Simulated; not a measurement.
```yaml
crystal:
  lattice:
    - [2.20774, -3.82391, 0.00000]
    - [-4.41547, 0.00000, 0.00000]
    - [0.00000, 0.00000, -5.14615]
  atoms:
    - { symbol: Si, position: [0.00000, 0.00000, 0.50000] }
    - { symbol: Si, position: [0.00000, 0.00000, 0.00000] }
    - { symbol: Ti, position: [0.33333, 0.66667, 0.25000] }
    - { symbol: Ti, position: [0.33333, 0.66667, 0.75000] }
    - { symbol: Si, position: [0.66667, 0.33333, 0.25000] }
    - { symbol: Si, position: [0.66667, 0.33333, 0.75000] }
```

Space group P-6m2; a cell that goes back to a database of computed crystals (as listed there, or changed since), not necessarily the ambient phase; computed without spin polarisation.

These are results of DFT PBEsol, scalar-relativistic, plane waves, PAW, not measurements.

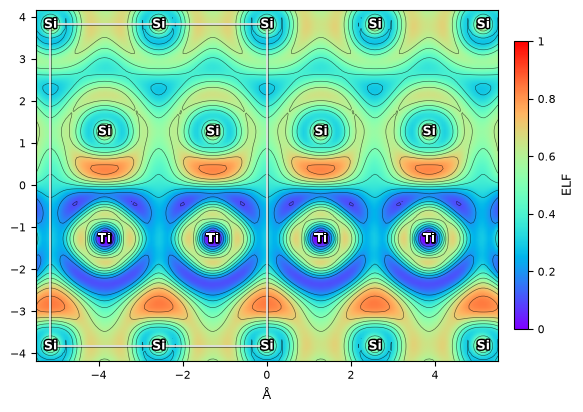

TiSi2. ELF on the (110) plane of the calculation cell.

In a PAW calculation such maps are meaningful between the atoms, not at the nuclei.

What do the fields say about this system?

The plane passes through Si and Ti nuclei. Ti–Si (2.55 Å): the ELF peaks at about 0.80 in the valence shell of Si, 0.9 Å from its nucleus, and is about 0.45 at the midpoint. Si–Si (2.57 Å): the ELF peaks at about 0.70 between the atoms. Ti–Ti (2.57 Å): the ELF is about 0.30 at the midpoint; no shared electron pair shows on this line. Ti–Si (2.86 Å): the ELF peaks at about 0.80 in the valence shell of Si, 1.0 Å from its nucleus, and is about 0.40 at the midpoint. The features right at Ti lie inside the PAW spheres, where the map follows smoothed inner orbitals and isn't to be read closely.

Timing: the PBEsol cell relaxation behind this (6 atoms in its input) took 3.6 min of wall time on one thread of Intel Xeon at 2.5 GHz (Skylake/Cascade Lake), with a peak memory of 0.5 GiB. The command was `dft run input.yaml --threads 1 --pin off --max-ram 2560MiB --backend cpu --events-out ev --progress --plain --runs-dir out`. The host was shared, and the program was a development build.
